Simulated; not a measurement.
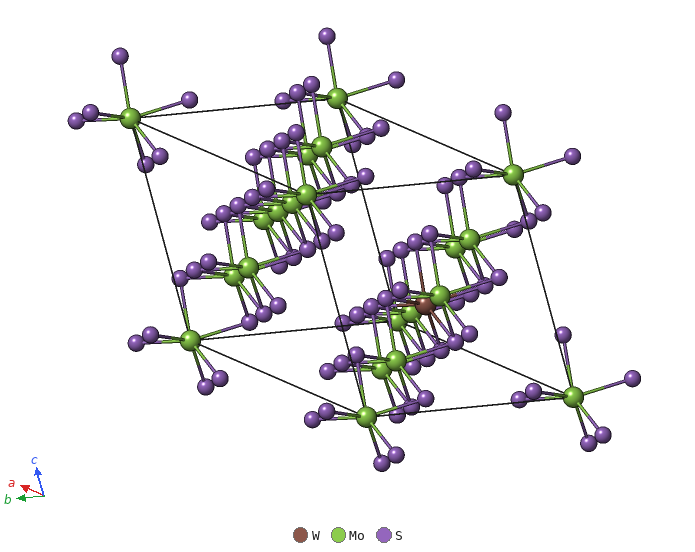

Shown here is a ball-and-stick view of the crystal, taken from a general direction. The frame is the simulation cell; atoms at its boundary are shown with their periodic copies. Some neighbours outside the box are added.

Explain the picture.

- The stoichiometry is Mo11WS24.
- It belongs to space group R32 (No. 155) and has a rhombohedral (trigonal R) lattice.
- Content of the cell: 11 Mo, 1 W, 24 S (Z = 1).
- Each W atom is coordinated by six S in a trigonal prismatic arrangement. Each Mo atom is coordinated by six S in a trigonal prismatic arrangement. Some metal-metal contacts may not be counted.
- By contacts within bonding range, the coordination numbers are S 3. Some metal-metal contacts may not be counted.
- The contacts within bonding distance build Mo11WS24 layers parallel to (111).

The cell started as a structure listed in the Materials Project, repeated into a supercell with a point defect put in. The atoms were relaxed in a fixed cell with the program, DFT PBE+D3(BJ), scalar-relativistic, plane waves, PAW.

Cost: the PBE+D3(BJ) relaxation behind this (36 atoms in its input) took 2.4 min of wall time on 4 threads of Intel Xeon Platinum 8223CL (Skylake/Cascade Lake), with a peak memory of 3 GiB. The host was shared, and the program was a development build.
